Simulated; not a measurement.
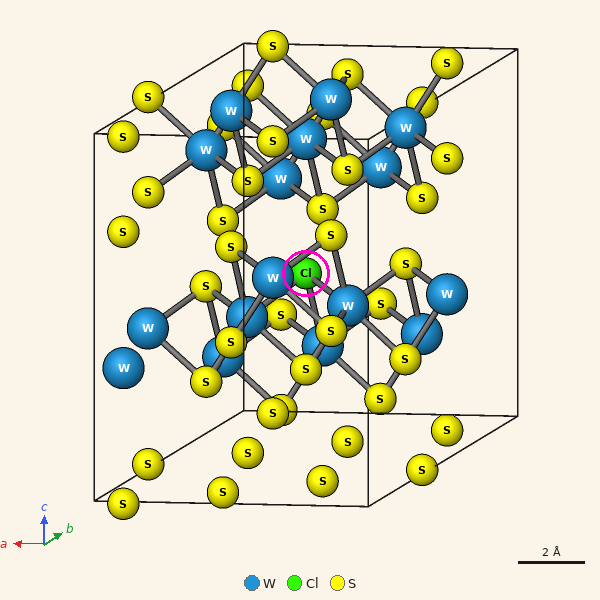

Structure drawing (ball-and-stick), viewed from a general direction. Atoms at the boundary of the supercell (the box) are drawn once for each face, edge or corner they touch. The host is WS2, in a cell of 42 sites, and the cell carries a charge of +1. A ring marks the defect's site.

Q: Name the defect and give its surroundings.

A: Chlorine on a sulfur site (a substitutional impurity). It is bonded to three W in a trigonal pyramidal arrangement at about 2.5 Å. Some metal-metal contacts may not be counted.

The atoms were relaxed in the host's cell with DFT PBE+D3(BJ), scalar-relativistic, plane waves, PAW.

Timing: a run of the PBE+D3(BJ) relaxation behind this (42 atoms in its input) needed 2.4 min of wall time on 4 threads of Arm Neoverse V1, with a peak memory of 3.1 GiB. The machine was shared, and the program was a development build.
